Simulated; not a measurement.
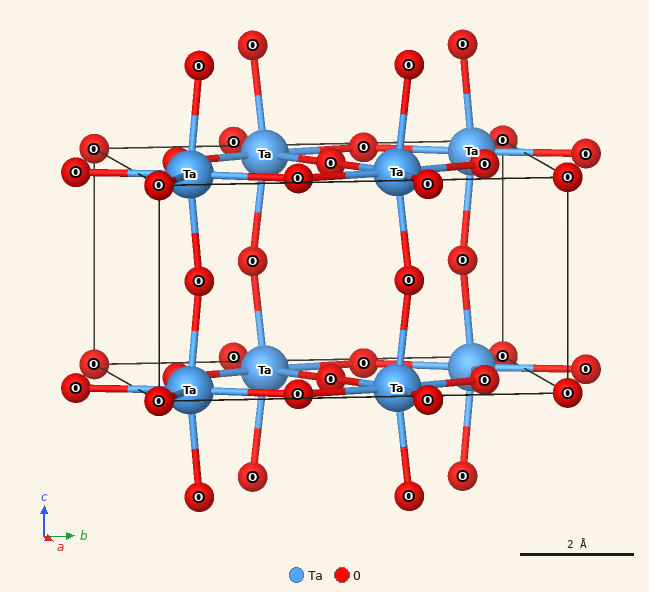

Shown here is a ball-and-stick view of the crystal, taken slightly off an axis. One conventional unit cell is framed, with atoms on its boundary repeated. Some neighbours outside the box are added.

Bonds shown: O–Ta up to 2.46 Å (cut-off distances).

The composition is Ta$_{2}$O$_{5}$.

Question: What lies around Ta?

Answer: Six O at about 1.9 to 2.1 Å. Not all metal-metal contacts are counted.

Question: How far does the bonding extend?

Answer: The bonds build a three-dimensional framework.

Starting structure: a structure listed in the Materials Project. The atoms were relaxed in a fixed cell with the program, DFT PBEsol, scalar-relativistic, plane waves, PAW.

At this level of theory the run's own cell isn't at rest (stretched, at -8 GPa), so its distances can differ from those at equilibrium, the more so the softer the solid.

Run time: the PBEsol relaxation behind this (14 atoms in its input) took 2 min of wall time on 4 threads of virtual AMD Turin (Zen 5), with a peak memory of 1.1 GiB. The host was shared with other jobs. The program was a development build.
